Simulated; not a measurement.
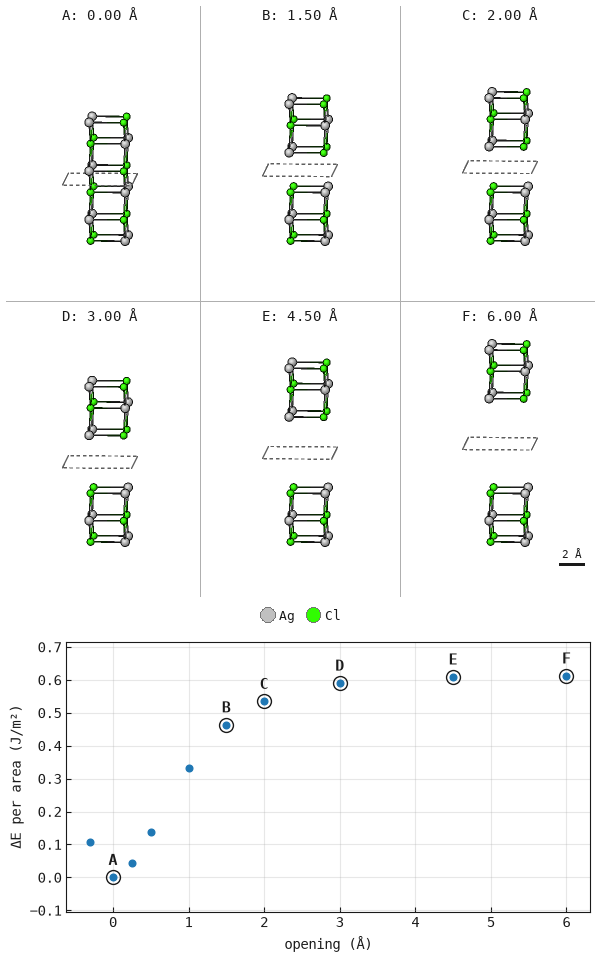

A scan of a crystal of AgCl (P2_1/m): the crystal is pulled apart rigidly along the normal of the (0 −1 0) plane of the conventional cell, at a cut between a plane of Ag/Cl below and one of Ag/Cl above, 1.98 Å apart. One cut stands in each cell, which starts 11.9 Å high; nothing is relaxed, and the dashed outline marks the cut. The lettered frames are marked on the plot. A ball-and-stick model of the layers on both sides of the cut, seen from the side, nearly along the cut plane.

Level of theory: DFT PBE, scalar-relativistic, plane waves, PAW. Set-up: plane-wave cutoff 420 eV; k-point mesh 5 × 7 × 3; occupations gaussian; smearing width 0.05 eV; no spin polarisation. Energies (free energies at the smearing named) are counted from the relaxed crystal.

Describe the profile.

Answer. At the widest opening, 6.00 Å, the energy has risen by 0.612 J/m², where the curve has levelled off: this is the ideal work of separation, the sum of the two unrelaxed surface energies of a slab 11.9 Å thick. The steepest rise lies between 0.50 Å and 1.00 Å, with a mean traction of about 3.9 GPa. Pressing the cut together by 0.30 Å costs 0.106 J/m².

Run times: 10 of the runs behind this (PBE single point; inputs of 12 atoms) took 20 to 90 s of wall time each (median 41 s), on 2 threads of Arm Neoverse V1. Launch command: `dft run input.yaml --threads 2 --pin off --max-ram 5120MiB --backend cpu --events-out ev --progress --plain --runs-dir out`. The hosts were shared, and the program was a development build.
